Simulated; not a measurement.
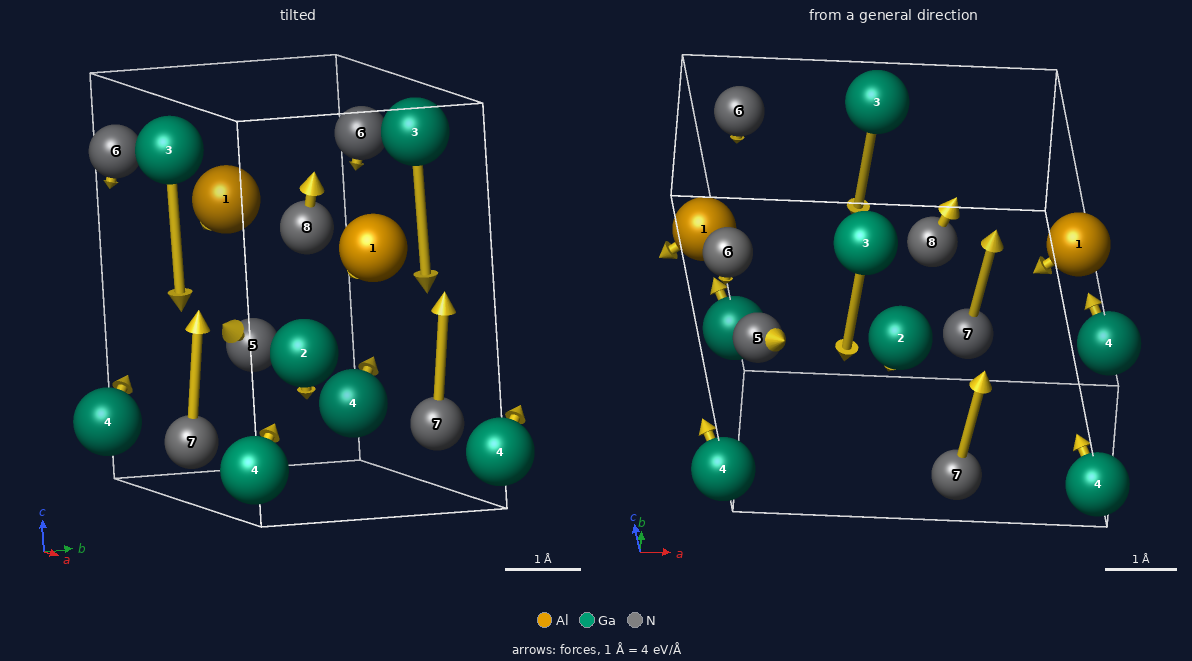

Crystal structure, spheres-only style, seen slightly off an axis and from a general direction. One simulation cell is framed, with atoms on its boundary repeated. The arrows are the computed forces on the atoms.

System: AlGa$_{3}$N$_{4}$. All computed values are from the program, DFT r2SCAN, scalar-relativistic, plane waves, PAW. Settings: wavefunction cutoff 500 eV, k-points on a 6×8×4 grid, Gaussian smearing of 0.05 eV, no spin polarisation.

**Could this be the end point of a relaxation?**

No. The atoms still feel forces of up to about 7.4 eV/Å, far above a usual threshold of 0.01 to 0.03 eV/Å.

**Which atom carries the strongest force?**

Ga3, about 7.4 eV/Å.

The starting point was a structure listed in the Materials Project. The cell was then strained or its atoms displaced on purpose. A calculation with the program used it as input.

Timing: the r2SCAN single point behind this (8 atoms in its input) needed 39 s of wall time on 2 threads of virtual AMD Turin (Zen 5), with a peak memory of 0.77 GiB. The host was shared, and the program was a development build.
